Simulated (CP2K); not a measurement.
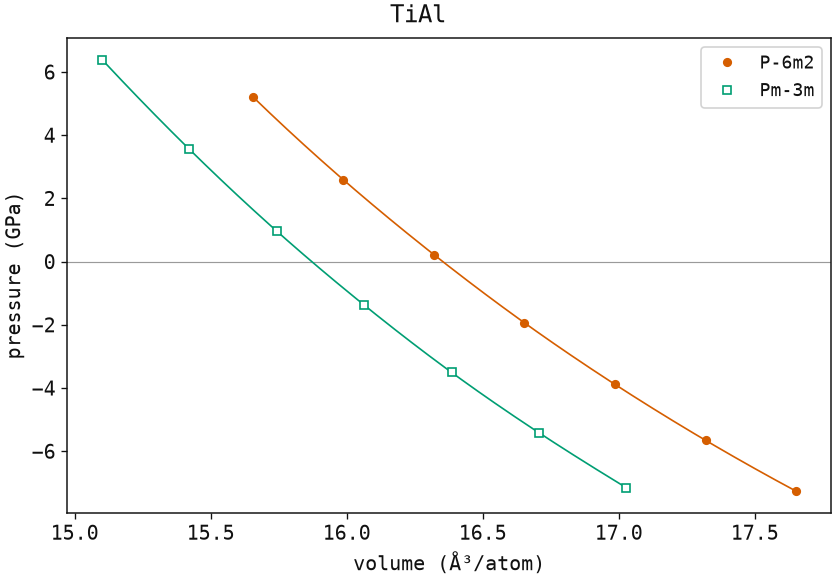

The figure shows the pressure against volume, with one curve for each structure, for TiAl.

Method: DFT in Gaussian orbitals with a plane-wave density, no spin polarisation; energies at scaled volumes of the given cell, shape and fractions fixed, counted from the fit's minimum, third-order Birch-Murnaghan fit (CP2K 2026.2). Level: PBEsol.

occupations Fermi–Dirac; smearing width 0.05 eV; potentials GTH PBE with UZH TZVP basis; density cutoff 6123 eV.

Settings that differ: P-6m2: k mesh 11×11×6; Pm-3m: k mesh 8×8×8.

Order the curves by fitted equilibrium volume, smallest first.

Pm-3m 15.872, P-6m2 16.353 Å³/atom.

Order the curves by fitted bulk modulus, smallest first.

P-6m2 109.3, Pm-3m 116.6 GPa.

For P-6m2: what does the pressure do across the range?

It falls from 5.22 GPa at volume 15.65 Å³/atom to −7.27 GPa at 17.65 Å³/atom, and changes sign near 16.35 Å³/atom.

For Pm-3m: how does the pressure vary with volume?

It falls from 6.39 GPa at volume 15.10 Å³/atom to −7.16 GPa at 17.03 Å³/atom, and changes sign near 15.88 Å³/atom.

Limits of the calculation: the atomic fractions, and in a volume scan the shape, are frozen while scaling, which makes layered, chain and framework solids too stiff.

Of two timed runs behind this (PBEsol equation of state; inputs of 2 atoms), the shorter took 6.9 min of wall time and the longer 8.4 min, on one thread of Arm Neoverse V2 or Intel Xeon Platinum 8259CL (Skylake/Cascade Lake). The hosts were shared with other jobs.
